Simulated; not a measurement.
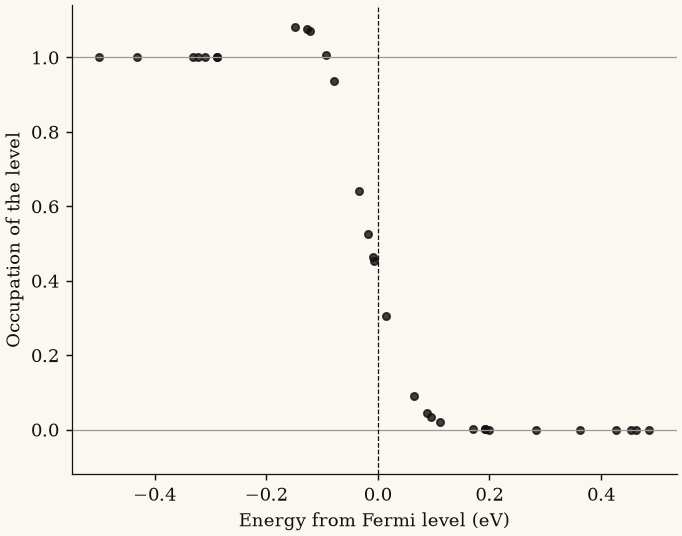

Occupations of the one-electron levels of the k mesh against their energy, from a run on WC, space group Fm-3m (No. 225), 2 atoms in the cell, with the program.

**Name the smearing function and its width.**

cold (Marzari-Vanderbilt) smearing with a width of 0.1 eV. The occupations overshoot 1 below the Fermi level (up to 1.08) but never turn negative, and they are not symmetric about it.

Timing: the run behind this (2 atoms in its input) took 1.4 s of wall time on one thread of Arm Neoverse V2. The host was shared, so the time is rough. The program was a development build.
